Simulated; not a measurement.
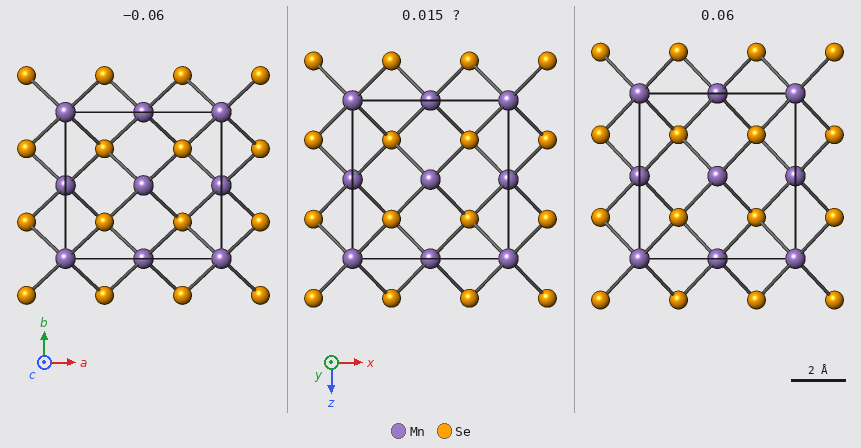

A scan of solid MnSe (F-43m): the cell is strained along z alone, with the atoms kept at their fractional coordinates. x, y and z are the Cartesian axes of the input. The picture is a ball-and-stick view of the conventional cell (4 times the calculation's cell), seen along the c axis. Lengths and directions refer to the drawn axes.

Computed with DFT r2SCAN, scalar-relativistic, plane waves, PAW. Set-up: plane-wave cutoff 500 eV; k-point mesh 10 × 10 × 10; occupations gaussian; smearing width 0.05 eV; collinear spin. Energies (free energies at the smearing named) are counted from the cell as listed in its source, which wasn't relaxed.

```csv
strain,ΔE (meV/atom)
−0.060,52.2
−0.030,20.5
0.000,0.0
0.015,?
0.045,−10.7
0.060,−9.1
```

> Estimate the missing energy from the other rows, and compare with the calculation.

A straight line between the two neighbours gives −3.6 meV/atom. A cubic through the four nearest rows (−0.030, 0.000, 0.045, 0.060) gives, with Lagrange weights, (−0.1000)(20.5) + (0.7500)(0.0) + (0.6000)(−10.7) + (−0.2500)(−9.1) = −6.2 meV/atom. The calculation gives −6.2 meV/atom, so the cubic is right to the digits shown and the straight line 2.6 meV/atom too high, as the curve bends upwards here.

The whole profile:

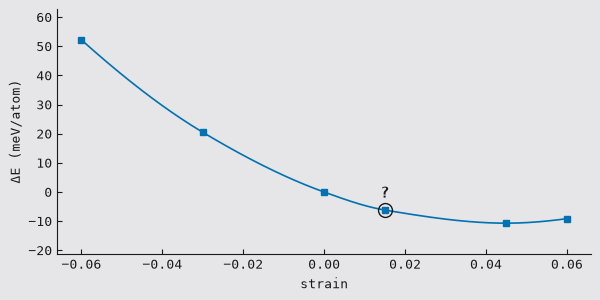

Run times: 6 of the runs behind this (r2SCAN single point; inputs of 2 atoms) took 38 to 90 s of wall time each (median 84 s), on one thread of Arm Neoverse V1. Launch command: `dft run input.yaml --threads 1 --pin off --max-ram 2560MiB --backend cpu --events-out ev --progress --plain --runs-dir out`. The hosts were shared, so the times are rough. The program was a development build.
